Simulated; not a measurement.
```
Te Pt Se Zn
1.0
     7.88280    0.00000    0.00000
    -3.94140    6.82670    0.00000
     0.00000    0.00000    5.34081
Te Pt Se Zn
4 4 4 1
Direct
  0.00566 0.50283 0.27783
  0.00000 0.00000 0.23623
  0.49717 0.50283 0.27783
  0.49717 0.99434 0.27783
  0.17229 0.34458 0.99399
  0.17229 0.82771 0.99399
  0.66667 0.33333 0.03287
  0.65542 0.82771 0.99399
  0.36483 0.18242 0.74003
  0.33333 0.66667 0.75848
  0.81758 0.18242 0.74003
  0.81758 0.63517 0.74003
  0.00000 0.00000 0.71465
```

Space group P3m1; a cell that goes back to a database of computed crystals (as listed there, or changed since), not necessarily the ambient phase.

All numbers below come from DFT PBE+D3(BJ), scalar-relativistic, plane waves, PAW.

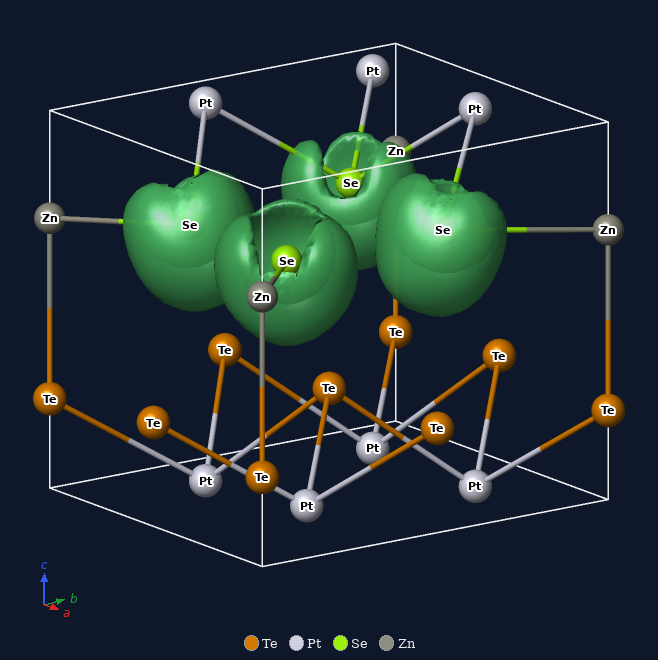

ZnTe4Pt4Se4. Isosurface of the ELF at 0.75 (green), seen slightly off an axis. Core shells and regions of very low density are left out. Sticks mark near contacts.

In a PAW calculation such maps are meaningful between the atoms, not at the nuclei.

Question: What do the ELF domains correspond to?

Answer: The surface consists of four regions wrapped around Se (the valence shell of each), counted in one cell of 13 atoms. Any copies at cell faces, edges or corners count once. Profiles from the grid: Zn–Se (2.49 Å): the ELF is about 0.45 at the midpoint. Pt–Se (2.53 Å): the ELF is about 0.45 at the midpoint.

Question: Does the calculation make it a metal, or give it a gap?

Answer: It has no gap at the Fermi level in this calculation; for some compounds with open d or f shells that is a failure of the functional, or of the magnetic order tried, and not a property.

The PBE+D3(BJ) cell relaxation behind this (13 atoms in its input) took 3 min on 2 threads of AMD EPYC 9R14 (Zen 4), with a peak memory of 1.4 GiB. Launch command: `dft run input.yaml --threads 2 --pin off --max-ram 5120MiB --backend cpu --events-out ev --progress --plain --runs-dir out`. The host was shared with other jobs. The program was a development build.
